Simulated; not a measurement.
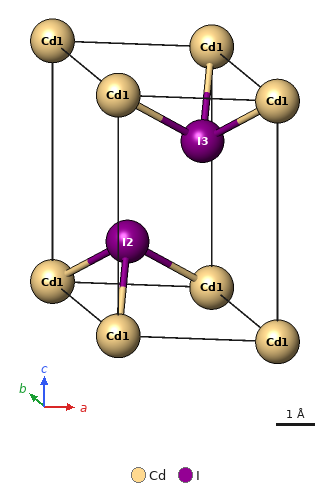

Fig. 1: The structure (ball-and-stick view of the cell of the calculation, seen at an oblique angle; atoms are numbered from 1 in the order of the input).

## GW calculation of CdI₂

System: CdI₂ (3 atoms in the cell).
Method: G0W0 on PBE, plane waves, norm-conserving pseudopotentials, no spin polarisation.

The structure derives from an entry of the Crystallography Open Database. The geometry comes from this level: r2scan-rvv10. Figures and captions count atoms from 1; the log counts them from 0 in places.

Output
```
Engine: dft, aarch64-unknown-linux-gnu
Pseudopotentials: kind: nc
Pseudopotential: Cd, nc, valence charge 20, recommended cutoff 1071 eV (normal), Cd.nc.paw
Pseudopotential: I, nc, valence charge 7, recommended cutoff 952.398519 eV (normal), I.nc.paw
Functional definition: PBE
  parameter kappa = 0.804
  parameter beta = 0.06672455060314922
  exchange = pbe_x(kappa = kappa, mu = beta*pi^2/3)
  correlation = pbe_c(beta = beta)
Crystal: 3 atoms, lattice volume = 107.607 Å³
Basis set: ecut = 1071 eV, 8605 PW (Γ)
Bands: 21, of which v1, the nominal top of the filled ones, is band 17 counted from 1 (16 counted from 0)
Symmetry: 12 space group operations
Space group: P-3m1 (ITA 164), of the structure as read, at distance tolerance 4.8e-5 Å
k-points: 14 of 72
Non-local potential: Cd, projectors of the file, l = 0: 2, l = 1: 2, l = 2: 2, l = 3: 1
Non-local potential: I, projectors of the file, l = 0: 2, l = 1: 2, l = 2: 2, l = 3: 2
Initial density: superposition of atomic densities (chi_scale 0.1, normalization cell, long waves kept (reshape's long-wave potential 0.15 eV rms))
Initial wavefunctions: pseudopotential atomic-orbital guess
Functional: x = pbe(κ = 0.804, μ = 0.2195149727645171), c = pbe(β = 0.06672455060314922)
SCF iter   1: F=—  HF=-5473.681085 eV  |F-HF|=—  |Δ(HF+E_count)|=         —  Δρ=4.32e-2  dr2=3.26e0  ethr=3.10e-3  ⟨swp⟩=6.2  Hψ=1372  notcnv=0  defer=26
preconditioner: auto → Resta (q_TF=auto, 2.252 Å⁻¹)  ε∞=3.6  [insulator: Δε(μ)=1.933 eV  Ē_g=11.393 eV  n_scr=22 (ndim 8)  ℏωp=18.3 eV  f_vac=0.033  ε∞_Penn≈3.6]
SCF iter   2: F=—  HF=-5472.789062 eV  |F-HF|=—  |Δ(HF+E_count)|=   8.92e-1  Δρ=1.00e-2  dr2=1.57e-1  ethr=3.10e-3  ⟨swp⟩=3.0  Hψ=869  notcnv=0  defer=26
SCF iter   3: F=—  HF=-5472.754439 eV  |F-HF|=—  |Δ(HF+E_count)|=   3.46e-2  Δρ=3.82e-3  dr2=1.23e-2  ethr=4.62e-4  ⟨swp⟩=2.7  Hψ=403  notcnv=0  defer=26
SCF iter   4: F=—  HF=-5472.754541 eV  |F-HF|=—  |Δ(HF+E_count)|=   1.01e-4  Δρ=1.09e-3  dr2=1.15e-3  ethr=3.63e-5  ⟨swp⟩=3.8  Hψ=639  notcnv=0  defer=26
SCF iter   5: F=—  HF=-5472.754755 eV  |F-HF|=—  |Δ(HF+E_count)|=   2.14e-4  Δρ=2.41e-4  dr2=6.43e-5  ethr=3.37e-6  ⟨swp⟩=2.9  Hψ=581  notcnv=0  defer=26
SCF iter   6: F=—  HF=-5472.754885 eV  |F-HF|=—  |Δ(HF+E_count)|=   1.30e-4  Δρ=5.60e-5  dr2=2.92e-6  ethr=1.89e-7  ⟨swp⟩=2.0  Hψ=490  notcnv=0  defer=26
SCF iter   7: F=—  HF=-5472.754894 eV  |F-HF|=—  |Δ(HF+E_count)|=   9.20e-6  Δρ=1.54e-5  dr2=1.63e-7  ethr=8.58e-9  ⟨swp⟩=2.4  Hψ=546  notcnv=0  defer=26
SCF iter   8: F=-5472.754894 eV  HF=-5472.754894 eV  |F-HF|=1.84e-8  |Δ(HF+E_count)|=   3.94e-7  Δρ=1.85e-6  dr2=6.02e-9  ethr=2.94e-10  ⟨swp⟩=9.5  Hψ=1482  notcnv=0
SCF 1 converged in 8 iterations: F = -5472.754894 eV  dr2 = 6.02e-9
NSCF: frozen V_eff on 14 k-points
G₀W₀ screening: q 1/14
G₀W₀ screening: q 2/14 (q-point 11)
G₀W₀ screening: q 3/14 (q-point 12)
G₀W₀ screening: q 4/14 (q-point 3)
G₀W₀ screening: q 5/14 (q-point 4)
G₀W₀ screening: q 6/14 (q-point 5)
G₀W₀ screening: q 7/14 (q-point 6)
G₀W₀ screening: q 8/14 (q-point 9)
G₀W₀ screening: q 9/14 (q-point 10)
G₀W₀ screening: q 10/14 (q-point 7)
G₀W₀ screening: q 11/14 (q-point 8)
G₀W₀ screening: q 12/14 (q-point 13)
G₀W₀ screening: q 13/14 (q-point 14)
G₀W₀ screening: q 14/14 (q-point 2)
G₀W₀ self-energy: k 1/14
G₀W₀ self-energy: k 2/14
G₀W₀ self-energy: k 3/14
G₀W₀ self-energy: k 4/14
G₀W₀ self-energy: k 5/14
G₀W₀ self-energy: k 6/14
G₀W₀ self-energy: k 7/14
G₀W₀ self-energy: k 8/14
G₀W₀ self-energy: k 9/14
G₀W₀ self-energy: k 10/14
G₀W₀ self-energy: k 11/14
G₀W₀ self-energy: k 12/14
G₀W₀ self-energy: k 13/14
G₀W₀ self-energy: k 14/14
SCF converged after 8 iterations
Free energy (F): -5472.754894 eV
Harris-Foulkes:  -5472.754894 eV  (|F-HF|=1.84e-8)
Internal energy: -5472.754894 eV  (E = F + TS)
E sigma→0 (E₀):  -5472.754894 eV
Fermi energy:    4.684996 eV
--- Per-component energies (eV) ---
  E_band       = -558.351820
  E_kinetic    = 1803.262634
  E_local      = -6585.041654  (includes V_loc(G=0)·N_el)
  E_nonlocal   = 268.110699
  E_hartree    = 2351.560852
  E_xc         = -876.937926
  E_vxc        = -747.807096  (∫ρ·V_xc dr)
  E_ewald      = -2433.709499
  E_smearing   = -0.000000  (= −TS)
  E_closure    = -0.000000  (closes the sum)
  Σ components = -5472.754894   (vs F -5472.754894, Δ=0.00e0)
--- Band table (eV; the first three rows and the last of 14) ---
  k-point 0: bands = ["-96.7947", "-57.8519", "-57.8519", "-57.8470", "-7.4146", "-6.7205", "-2.8923", "-2.8923", "-2.7785", "-2.6969", "-2.6969", "0.9609", "4.3897", "4.3897", "4.5401", "4.5401", "4.5444", "7.1582", "9.1662", "11.0507", "11.0507"]
  k-point 1: bands = ["-96.7947", "-57.8519", "-57.8519", "-57.8470", "-7.2437", "-6.9393", "-2.8920", "-2.8920", "-2.7683", "-2.6970", "-2.6970", "1.7045", "3.1023", "4.2673", "4.2673", "4.6850", "4.6850", "8.2829", "9.2054", "10.8486", "10.8486"]
  k-point 2: bands = ["-96.7947", "-57.8520", "-57.8520", "-57.8470", "-7.2827", "-6.7017", "-2.8738", "-2.8310", "-2.7504", "-2.7019", "-2.6920", "1.0862", "3.2380", "3.8398", "3.9421", "4.5762", "4.6622", "7.9573", "9.8241", "10.5371", "11.3488"]
  k-point 13: bands = ["-96.7947", "-57.8521", "-57.8521", "-57.8469", "-6.6891", "-6.6891", "-2.7291", "-2.7291", "-2.6692", "-2.6523", "-2.6523", "1.0445", "2.0562", "2.0562", "2.4200", "4.4192", "4.4192", "8.1353", "10.2232", "10.2232", "11.7799"]
--- G₀W₀: contour deformation, 7 samples at zero and on the imaginary axis and 2 off it, 72 q-points, 404 empty bands' worth ---
  eigenvalues of the whole cell's RPA ε∞ on this k-mesh (on a slab, of 1 + 4πα/V) = 4.3564, 5.3747, 5.3747; static W/v taken at q = 0 is 0.207918
  gw.qp_kpoints: band_edges: 14 of 14 stored k-points solved, in 1 pass; an edge of the gap read off the rows below is read off those points alone
    ik  band        ε_KS         Σx   Σc(E_QP)       V_xc       Z   E_QP_lin       E_QP  E_QP is
     0    16      4.5401   -18.5025     1.8259   -15.9272  0.7619     3.7798     3.7907  root
     0    17      4.5444   -17.7256     1.8514   -15.0926  0.7590     3.7506     3.7629  root
     0    18      7.1582    -9.3064    -3.5843   -13.2690  0.8023     7.5379     7.5364  root
     0    19      9.1662    -5.8499    -3.7367    -9.8301  0.8070     9.4106     9.4099  root
     1    16      4.6850   -18.6459     1.7674   -16.1412  0.7643     3.9377     3.9477  root
     1    17      4.6850   -18.6459     1.7674   -16.1412  0.7643     3.9377     3.9477  root
     1    18      8.2829   -10.5416    -3.8376   -14.8611  0.7869     8.7681     8.7648  root
     1    19      9.2054    -6.1693    -3.7814   -10.2177  0.8062     9.4734     9.4724  root
     2    16      4.5762   -18.0144     1.8471   -15.3891  0.7607     3.7862     3.7981  root
     2    17      4.6622   -18.3495     1.7599   -15.8478  0.7635     3.9102     3.9204  root
     2    18      7.9573   -10.3261    -3.7506   -14.5296  0.7877     8.4130     8.4103  root
     2    19      9.8241    -6.0214    -3.9116   -10.2062  0.7974    10.0982    10.0973  root
     3    16      4.0342   -17.3902     1.8950   -14.7017  0.7550     3.2266     3.2407  root
     3    17      4.5469   -18.3213     1.8108   -15.7566  0.7622     3.7820     3.7929  root
     3    18      8.1523   -10.0828    -3.8530   -14.3921  0.7845     8.6114     8.6085  root
     3    19     10.0190    -6.6481    -3.9528   -10.9160  0.7933    10.3358    10.3341  root
     4    16      4.3333   -17.8838     1.9083   -15.1748  0.7589     3.5191     3.5326  root
     4    17      4.6099   -18.4715     1.8084   -15.9103  0.7628     3.8464     3.8571  root
     4    18      7.7004    -9.4819    -3.7260   -13.5940  0.7879     8.0884     8.0865  root
     4    19      9.8184    -6.2697    -3.8775   -10.4409  0.7979    10.1135    10.1122  root
     5    16      3.9517   -17.7065     2.0695   -14.8022  0.7531     3.1000     3.1169  root
     5    17      4.3370   -18.1580     1.9073   -15.4709  0.7587     3.5444     3.5572  root
     5    18      7.4258    -9.2272    -3.6427   -13.2326  0.7910     7.7900     7.7884  root
     5    19      9.9539    -5.9221    -3.7999    -9.9635  0.7988    10.1963    10.1954  root
     6    16      3.9897   -17.4996     1.9763   -14.7004  0.7552     3.1510     3.1669  root
     6    17      4.5618   -18.5365     1.8397   -15.9371  0.7621     3.7911     3.8022  root
     6    18      7.3524    -9.6069    -3.5473   -13.4958  0.7904     7.6952     7.6939  root
     6    19      9.6972    -5.9553    -3.8278   -10.0494  0.8001     9.9644     9.9635  root
     7    16      4.1965   -18.1823     2.0147   -15.3499  0.7572     3.3641     3.3789  root
     7    17      4.2476   -18.1649     1.9523   -15.4226  0.7572     3.4441     3.4577  root
     7    18      7.0639    -9.1273    -3.5403   -13.0002  0.7931     7.3977     7.3965  root
     7    19      9.6295    -5.6002    -3.6926    -9.4979  0.8030     9.8351     9.8345  root
     8    16      3.9676   -17.6963     1.9647   -14.9350  0.7543     3.1560     3.1711  root
     8    17      4.5402   -18.2094     1.8692   -15.5581  0.7613     3.7461     3.7581  root
     8    18      8.0530    -9.9759    -3.8804   -14.3100  0.7817     8.5096     8.5066  root
     8    19     10.4474    -6.9387    -3.9932   -11.2687  0.7888    10.7863    10.7842  root
     9    16      4.1066   -17.6036     1.9576   -14.8353  0.7559     3.2813     3.2960  root
     9    17      4.2200   -17.8903     1.9025   -15.2032  0.7575     3.4222     3.4355  root
     9    18      7.9658   -10.1337    -3.7774   -14.3488  0.7832     8.4062     8.4036  root
     9    19     10.4792    -6.1387    -4.0250   -10.4406  0.7874    10.7573    10.7560  root
    10    16      3.8447   -17.5274     2.0258   -14.6829  0.7518     3.0092     3.0260  root
    10    17      4.1355   -17.8405     1.9839   -15.0425  0.7563     3.3066     3.3215  root
    10    18      7.5528    -9.4500    -3.6533   -13.4742  0.7875     7.9254     7.9237  root
    10    19     10.6984    -6.8485    -4.0735   -11.2747  0.7833    11.0528    11.0511  root
    11    16      4.2544   -18.0154     1.9358   -15.2880  0.7572     3.4492     3.4627  root
    11    17      4.3426   -18.1966     1.9559   -15.4381  0.7588     3.5264     3.5399  root
    11    18      7.7066    -9.7906    -3.7200   -13.9206  0.7851     8.1188     8.1166  root
    11    19     10.0810    -5.7594    -3.8337    -9.8328  0.7962    10.3218    10.3207  root
    12    16      3.6041   -17.3257     2.2011   -14.2713  0.7455     2.7297     2.7507  root
    12    17      3.6041   -17.3257     2.2011   -14.2713  0.7455     2.7297     2.7507  root
    12    18      7.3754    -8.8855    -3.6060   -12.8269  0.7902     7.7122     7.7108  root
    12    19     11.6958    -7.4857    -4.3729   -12.3296  0.7963    12.1746    12.1667  root
    13    16      4.4192   -18.2812     1.9234   -15.5688  0.7593     3.6174     3.6302  root
    13    17      4.4192   -18.2812     1.9234   -15.5688  0.7593     3.6174     3.6302  root
    13    18      8.1353   -10.2893    -3.9358   -14.7079  0.7767     8.6219     8.6182  root
    13    19     10.2232    -5.8167    -3.9256   -10.0115  0.7909    10.4936    10.4925  root
```

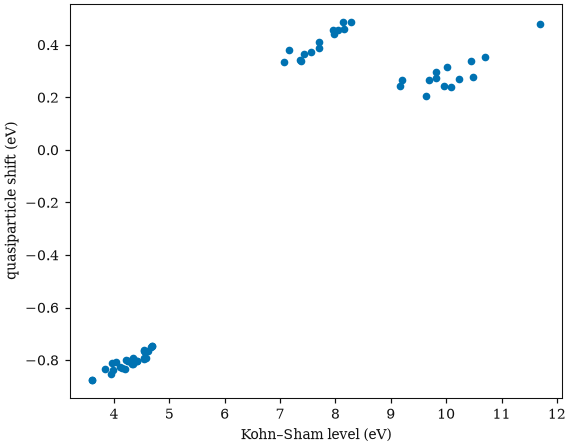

Fig. 2: Quasiparticle corrections (linearised) against the Kohn–Sham levels, for the bands and k-points computed. On this mesh the gap goes from 2.38 to 3.45 eV.

The run was set up as follows.

Input file
```yaml
crystal:
  lattice:
    - [4.2483568949, 0.0, 0.0]
    - [-2.1241784474, 3.6791849953, 0.0]
    - [0.0, 0.0, 6.8844151716]
  atoms:
    - { symbol: Cd, position: [0.0, 0.0, 0.0] }
    - { symbol: I, position: [0.3333333333, 0.6666666667, 0.249559232] }
    - { symbol: I, position: [0.6666666667, 0.3333333333, 0.750440768] }
kpoints:
  mp_grid: { grid: [6, 6, 2] }
hamiltonian:
  xc: pbe
  pseudopotentials: { kind: nc }
scf:
  occupations: { method: fixed }
gw:
  n_empty_bands: 404
  ecut_chi: 140
  qp_bands: [v2, c2]
  qp_kpoints: band_edges
  screening: { model: contour_deformation }
```

Launched with:
```bash
dft run input.yaml --threads 4 --pin off --max-ram 5529MiB --backend cpu --events-out ev --progress --plain --runs-dir out
```

Results in brief

- outcome: converged
- space group (tolerance 0.01 Å): P-3m1 (164)
- electrons treated: 34
- free energy: −5472.7549 eV
- Fermi energy: 4.685 eV
- gap on the k-point mesh: 2.38 eV
- quasiparticle gap on the mesh: 3.45 eV
- hardware: 4 threads of Arm Neoverse V1, 24 GiB of memory available, shared host
- wall time: 7.1 min (CPU time 28 min)
- peak memory: 2.9 GiB

Notes

The GW levels are not extrapolated in basis or mesh.
